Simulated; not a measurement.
```yaml
crystal:
  lattice:
    - [3.95424, 0.00000, 0.00000]
    - [0.00000, 3.95424, 0.00000]
    - [0.00000, 0.00000, 3.95424]
  atoms:
    - { symbol: La, position: [0.00000, 0.00000, 0.00000] }
    - { symbol: Ti, position: [0.50000, 0.50000, 0.50000] }
    - { symbol: O, position: [0.50000, 0.50000, 0.00000] }
    - { symbol: O, position: [0.00000, 0.50000, 0.50000] }
    - { symbol: O, position: [0.50000, 0.00000, 0.50000] }
```

Space group Pm-3m; a structure taken from a database or generated by program, which may or may not match a known phase; the program warned that a starting moment wasn't kept; spin-polarised, but the moments vanished.

All numbers below come from DFT PBE, scalar-relativistic, plane waves, PAW.

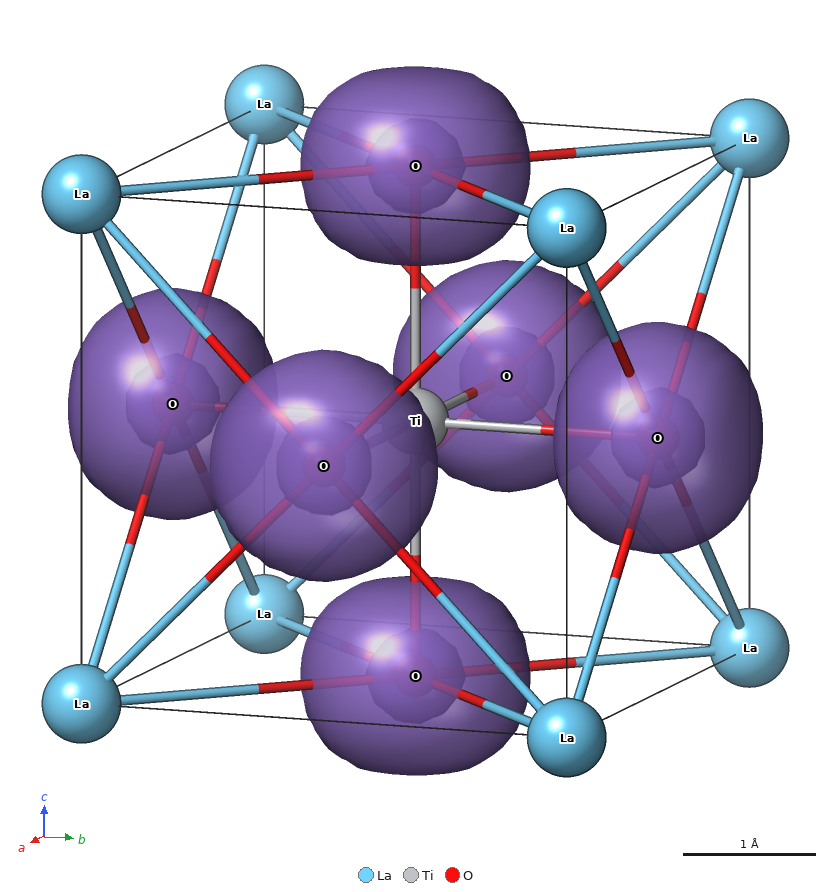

LaTiO$_{3}$. Isosurface of the electron localisation function at 0.7 (purple), seen slightly off an axis. Core shells and regions of very low density are left out. Sticks mark near contacts.

Core electrons are frozen (PAW), and the valence fields are smoothed inside the atomic spheres.

Question: What do the ELF domains correspond to?

Answer: The ELF exceeds this value in three regions wrapped around O (the valence shell of each), counted in one cell of 5 atoms. Any copies at cell faces, edges or corners count once. Along the contacts the grid gives the following. Ti–O (1.98 Å): the ELF peaks at about 0.85 in the valence shell of O, 0.6 Å from its nucleus, and is about 0.15 at the midpoint (no localised pair shows between them). La–O (2.80 Å): the ELF is about 0.10 at the midpoint: no localised pair shows between them.

Question: Does the calculation give a band gap?

Answer: It has no gap at the Fermi level in this calculation; for some compounds with open d or f shells that is a failure of the functional, or of the magnetic order tried, and not a property.

The PBE cell relaxation behind this (5 atoms in its input) took 25 s of wall time on one thread of AMD EPYC 9R45 (Zen 5), with a peak memory of 0.54 GiB. Launch command: `dft run input.yaml --threads 1 --pin off --max-ram 2560MiB --backend cpu --events-out ev --progress --plain --runs-dir out`. The host was shared with other jobs. The program was a development build.
